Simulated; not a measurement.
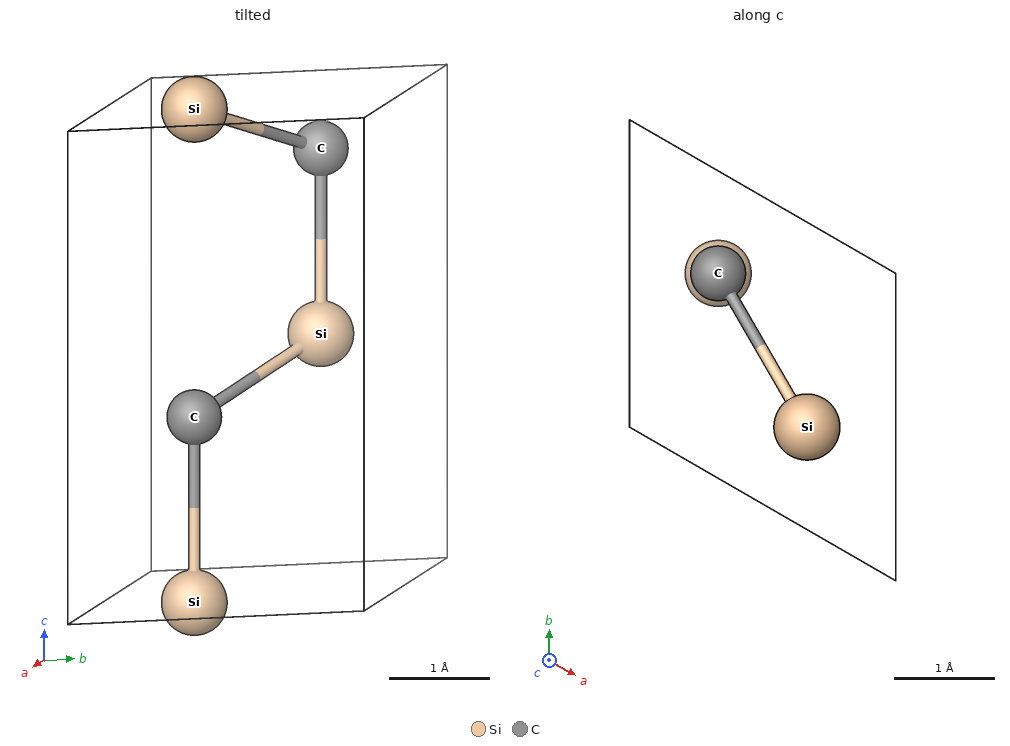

The structure above is drawn in ball-and-stick style and viewed slightly off an axis and along the c axis. The conventional unit cell is outlined; an atom on or near a face, edge or corner is repeated at each equivalent position.

SiC, wurtzite, space group P6_3mc (No. 186), a = 3.075 Å, b = 3.075 Å, c = 5.048 Å, α = 90.00°, β = 90.00°, γ = 120.00°. It goes back to a structure listed in the Materials Project. Earlier steps of the study may have refined or changed the cell and positions. It went into a calculation with the program.

This one geometry was computed with an electronic-structure code (DFT, plane waves, PAW) at six levels of theory: PBE, LC-wPBE, HSE06, PBE0, r2SCAN and LDA. It was relaxed beforehand with r2SCAN.

Which level gives the highest pressure at this volume, and what does that say about its equilibrium volume?

Highest: PBE (3.5 GPa), which points to the largest equilibrium volume. Lowest, with the smallest volume: LC-wPBE (-5.5 GPa). Levels within 0.5 GPa of each other can't be told apart.

How does the band gap change with the level of theory?

LDA: a gap of 2.16 eV, indirect; PBE: a gap of 2.28 eV, indirect; r2SCAN: a gap of 2.65 eV, indirect; HSE06: a gap of 3.16 eV, indirect; PBE0: a gap of 3.88 eV, indirect; LC-wPBE: a gap of 7.94 eV, indirect.

Collect the results in a table.

| level | cutoff (eV) | k-mesh of the run's cell | gap (eV) | pressure (GPa) |
| --- | --- | --- | --- | --- |
| PBE | 420 | 12×12×6 | 2.28 | 3.5 |
| LC-wPBE | 420 | 6×6×4 | 7.94 | -5.5 |
| HSE06 | 420 | 6×6×4 | 3.16 | -1.2 |
| PBE0 | 420 | 6×6×4 | 3.88 | -1.3 |
| r2SCAN | 500 | 12×12×6 | 2.65 | 0.0 |
| LDA | 420 | 12×12×6 | 2.16 | -4.2 |

Gaps are taken on the k-mesh or band path of each run.

Wall-clock times with 4 atoms in the input: LDA single point, 2.7 s; PBE band structure, 3.2 s; r2SCAN single point, 5.2 s; LC-wPBE single point, 18 s; HSE06 single point, 34 s; PBE0 single point, 36 s. They ran on 2 threads of AMD EPYC 7R13 (Zen 3). Launch command: `dft run input.yaml --threads 2 --pin off --max-ram 2211MiB --backend cpu --events-out ev --progress --plain --runs-dir out`. The times give a sense of scale, and aren't a controlled comparison. The hosts were shared with other jobs. The program was a development build.
